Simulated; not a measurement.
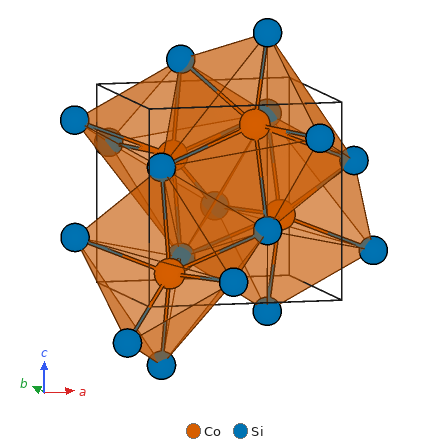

System: CoSi, space group P2_13 (No. 198). The picture shows the cell.

Starting cell:
```yaml
crystal:
  lattice:
    - [4.43085, 0.00000, 0.00000]
    - [0.00000, 4.43085, 0.00000]
    - [0.00000, 0.00000, 4.43085]
  atoms:
    - { symbol: Co, position: [0.14502, 0.14502, 0.14502] }
    - { symbol: Co, position: [0.35498, 0.85498, 0.64502] }
    - { symbol: Co, position: [0.64502, 0.35498, 0.85498] }
    - { symbol: Co, position: [0.85498, 0.64502, 0.35498] }
    - { symbol: Si, position: [0.84316, 0.84316, 0.84316] }
    - { symbol: Si, position: [0.65684, 0.15684, 0.34316] }
    - { symbol: Si, position: [0.34316, 0.65684, 0.15684] }
    - { symbol: Si, position: [0.15684, 0.34316, 0.65684] }
```

Method: one atom of a crystal moved along a line, all else fixed, by plane-wave density functional theory with PAW datasets, free energies less that of the undisturbed cell; scalar-relativistic. Level: PBE, no spin polarisation.

wave cutoff 420 eV; k mesh 10×10×10; occupations Gaussian; smearing width 0.15 eV; k shift (0, 0, 0) (mesh steps); start relaxed; moved atom 1; direction (0.3414, −0.4716, −0.813) (Cartesian unit vector).

Predict the energy change and force along the direction (sum over moved atoms) against displacement. The displacement takes the values −0.20, −0.10, 0.00, 0.05, 0.15, 0.20 Å.

The energy rises on both sides of the starting structure, which is therefore the lowest of these points. The energy change is 0.2487 eV/cell at displacement −0.20 Å and 0.2472 eV/cell at 0.20 Å; the lowest computed point is at displacement 0.00 Å (0.0000 eV/cell). The force along the direction (sum over moved atoms) falls from 2.54 eV/Å at displacement −0.20 Å to −2.52 eV/Å at 0.20 Å, and changes sign near 0.00 Å.

```csv
displacement (Å),energy change (eV/cell),force along the direction (sum over moved atoms) (eV/Å)
-0.20,0.2487,2.54
-0.10,0.0612,1.23
0.00,0.0000,0.00
0.05,0.0152,-0.61
0.15,0.1380,-1.86
0.20,0.2472,-2.52
```

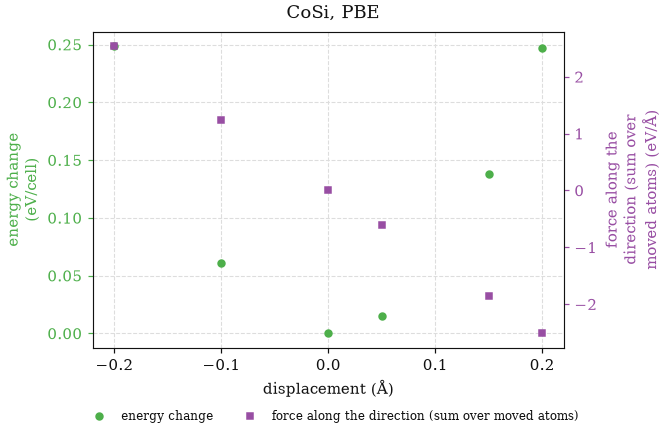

Note: no spin polarisation, a magnetic state may lie lower.

Timing: 6 of the runs behind this (PBE single point; inputs of 8 atoms) took 16 to 85 s of wall time each (median 77 s), on 2 threads of Intel Xeon Platinum 8259CL (Skylake/Cascade Lake). Launch command: `dft run input.yaml --threads 2 --pin off --max-ram 5120MiB --backend cpu --events-out ev --progress --plain --runs-dir out`. The hosts were shared with other jobs. The program was a development build.
